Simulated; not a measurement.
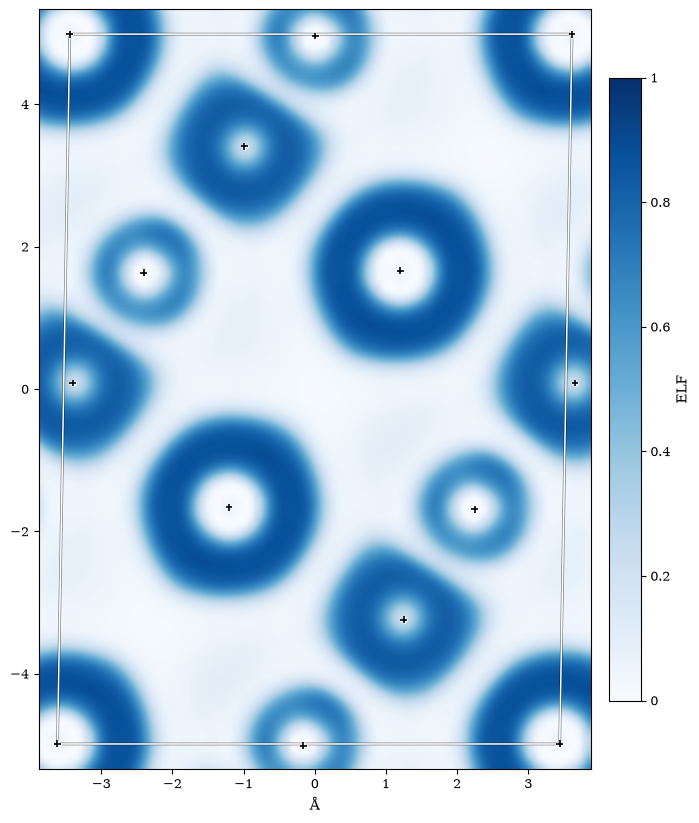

The electron localisation function on a plane through atoms (crosses mark nuclei in the plane).

The calculation used DFT PBE, scalar-relativistic, plane waves, PAW.

Candidates:
A. Ba6Ti6HO18 (cell with a defect), a = 7.06 Å, b = 7.06 Å, c = 9.15 Å, α = 74.73°, β = 74.73°, γ = 68.53°. Spin-polarised.
B. BaTiO3, a = 7.06 Å, b = 7.06 Å, c = 9.15 Å, α = 74.73°, β = 74.73°, γ = 68.53°. Space group Amm2; a cell that goes back to a database of computed crystals (as listed there, or changed since), not necessarily the ambient phase; computed without spin polarisation.
C. SiC, a = 7.59 Å, b = 7.59 Å, c = 7.59 Å, α = 109.47°, β = 109.47°, γ = 109.47°. Space group F-43m; a cell that goes back to a database of computed crystals (as listed there, or changed since), not necessarily the ambient phase.

Which candidate gave the map?

Candidate B: BaTiO3 on the (011) plane of the calculation cell, which holds Ba, Ti and O. Ti–O (1.85 Å): the ELF peaks at about 0.80 in the valence shell of O, 0.6 Å from its nucleus, and is about 0.25 at the midpoint (no localised pair shows between them). Ba–O (2.92 Å): the ELF is about 0.10 at the midpoint: an ionic contact with no shared pair.

Wall times: PBE single point (2 runs, 30 to 32 atoms), 1.9 to 5.6 s each on 8 threads of Arm Neoverse V1; PBE relaxation (31 atoms), 4.4 min on 8 threads of Arm Neoverse V2. Each time covers all that its run computed. The hosts were shared with other jobs. The program was a development build.
